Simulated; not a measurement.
## CaC₂: an electron-density study

Space group Immm. The cell comes from a database of computed structures, not from a measurement.

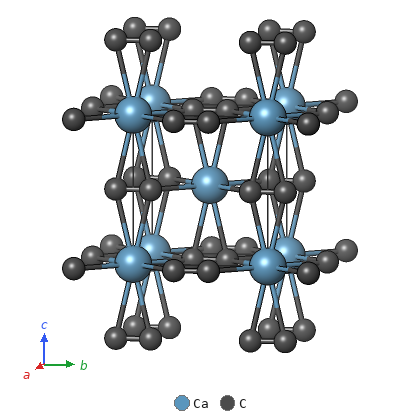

The conventional cell.

```xyz
6
Lattice="3.7898 0.0000 0.0000 0.0000 4.8865 0.0000 0.0000 0.0000 5.3603" Properties=species:S:1:pos:R:3 pbc="T T T"
Ca    1.8949    2.4433    2.6801
Ca    0.0000    0.0000    0.0000
C     1.8949    1.8141    0.0000
C     0.0000    4.2573    2.6801
C     1.8949    3.0724    0.0000
C     0.0000    0.6292    2.6801
```

All numbers below come from an electronic-structure code, DFT PBE, scalar-relativistic, plane waves, PAW.

Core electrons are frozen (PAW), so the maps are meaningful between the atoms, not at the nuclei.

Part 1: Bonding charge

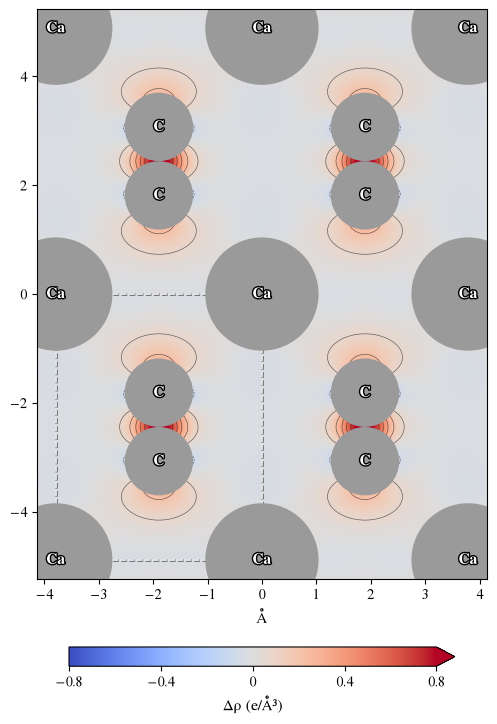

Density of the crystal less the sum of free-atom densities: a map on the (001) plane of the conventional cell, with grey discs over the atomic cores. Cores are masked to 1.0 Å (Ca) and 0.6 Å (C).

Question: Read the map: where is density gained and where lost?

Answer: C–C (1.26 Å): Δρ is +0.95 e/Å³ at the midpoint (inside or at the edge of a masked core, so read it with care). C–Ca (2.62 Å): Δρ is +0.03 e/Å³ at the midpoint. Over the whole cell, outside the masked cores, the largest gain lies in the shortest C–C contact, between the masked cores, and the largest loss lies at the edge of the masked core of C. In all about 0.26 e an atom is rearranged against the free atoms.

Part 2: States by energy

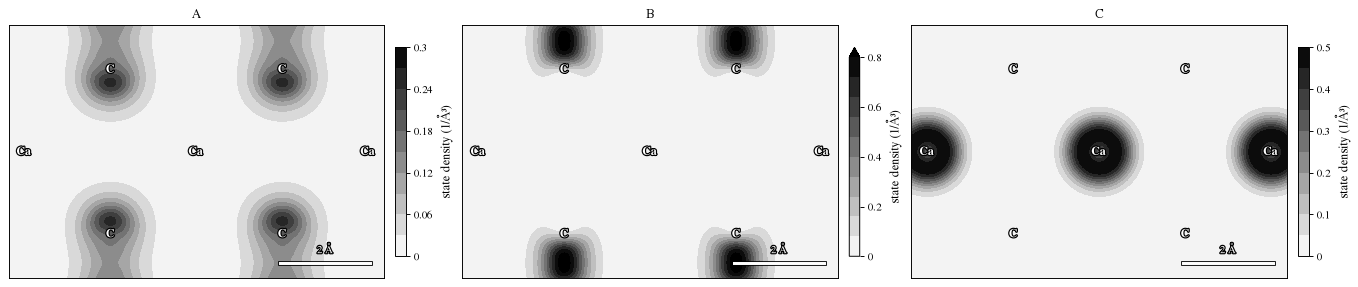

CaC₂: densities of the states in three energy windows, on the (001) plane of the conventional cell.

Question: Match the panels to the energy ranges (zero at the valence-band maximum): −19.83 to −19.53 eV, −12.3 to −11.8 eV and −4.3 to 0.0 eV.

Answer: Panel A: −4.3 to 0.0 eV, the whole upper valence band, mainly C 2p (80 %) and C 2s (15 %).
Panel B: −12.3 to −11.8 eV, a separate group of bands, mainly C 2s (70 %) and C 2p (25 %).
Panel C: −19.83 to −19.53 eV, a separate group of bands (semicore or deep states), mainly Ca 3p (over 95 %).
The characters are Löwdin shares on a minimal set of atomic orbitals.

Part 3: Change of volume

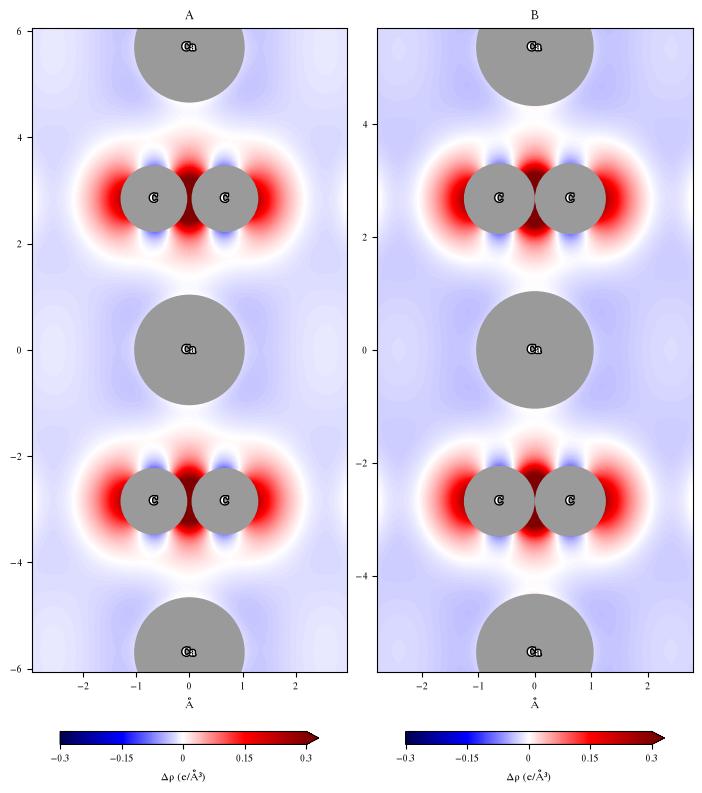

CaC₂: deformation density on the (100) plane of the conventional cell at two volumes, with the same fractional coordinates and one colour scale. Grey discs cover the cores.

Question: Which panel is the larger cell, by how much, and what changes?

Answer: A is the larger cell: A has 120 % of the volume of B.
The pressure is 0 GPa in B and −12 GPa in A.
The rearranged charge is 0.26 e an atom in B and 0.25 e in A.
The scaled cell isn't relaxed: forces reach 4.3 eV/Å.

Part 4: Taking out a sublattice

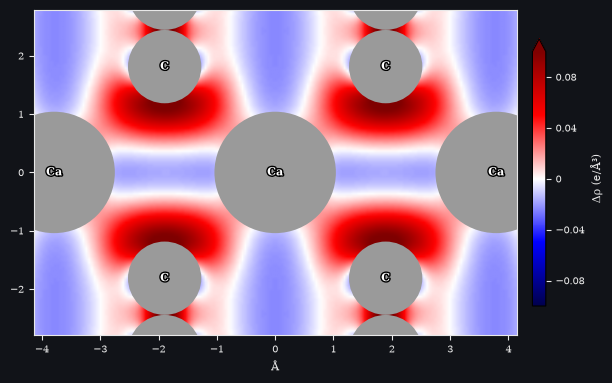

Density of the crystal less the densities of its Ca sublattice and of the rest (C), each computed alone with the atoms in place (the rest with spin, the Ca sublattice without): a map on the (001) plane of the conventional cell, with grey discs over the atomic cores. Cores are masked to 1.0 Å (Ca) and 0.6 Å (C).

Question: What does the difference density show?

Answer: Over the whole cell, outside the masked cores, the largest gain lies in the shortest C–C contact, between the masked cores, and the largest loss, 0.03 e/Å³, lies 2.2 Å from a calcium nucleus and 2.2 Å from a carbon one. About 0.5 e is rearranged for each Ca atom.

Question: What is E(crystal) − E(Ca sublattice) − E(rest) for each Ca atom?

Answer: E(crystal) − E(Ca sublattice) − E(rest) is −8.8 eV for each Ca atom (negative: bound). The references are the frozen sublattices, not the elements, so this isn't a formation energy. A moment in a sublattice run without spin would make it less negative.

Part 5: Putting it together

The two pressures give a mean stiffness −ΔP/Δln V of about 64 GPa over this range, with the atoms held at their fractional positions.

Run times: 57 s (base cell), 21 s (state densities), 56 s (scaled cell), 63 s (the rest) and 17 s (sublattice Ca), on 1 thread of Arm Neoverse N1, on a shared host.
